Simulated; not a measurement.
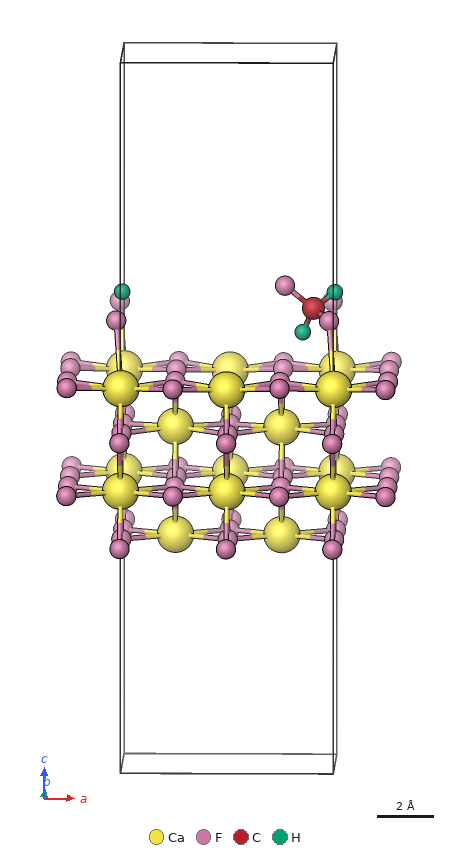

View from the side at a slight tilt, drawn as a ball-and-stick model. The lines enclose the simulation cell; boundary atoms appear with their images. Some neighbours outside the box are added.

Ca8H2CF18, a = 7.73 Å, b = 5.47 Å, c = 26.06 Å, α = 90.00°, β = 90.00°, γ = 90.00°.

Run with DFT PBE+D3(BJ), scalar-relativistic, plane waves, PAW and these settings: a basis cut at 420 eV, k-points on a 2×3×1 grid, Gaussian smearing of 0.05 eV, no spin polarisation.

### What is the electronic character?

An insulator at this level, with a gap of 5.00 eV on the k-mesh (the true edges may lie between mesh points, so the gap can be somewhat smaller).

Provenance: a structure based on an entry of the Crystallography Open Database, from which, or from its relaxed cell, a slab was cut and an adsorbate added. The atoms were relaxed in a fixed cell with DFT PBE+D3(BJ), scalar-relativistic, plane waves, PAW, but for twelve held in place.

Some atoms or directions were held in place while the rest relaxed, and force components of up to 1.4 eV/Å remain.

Time and hardware: a run of the PBE+D3(BJ) relaxation behind this (29 atoms in its input) took 15 min on 4 threads of AMD EPYC (Zen 3), with a peak memory of 2.4 GiB. Launch command: `dft run input.yaml --threads 4 --pin off --max-ram 10240MiB --backend cpu --events-out ev --progress --plain --runs-dir out`. The host was shared, and the program was a development build.
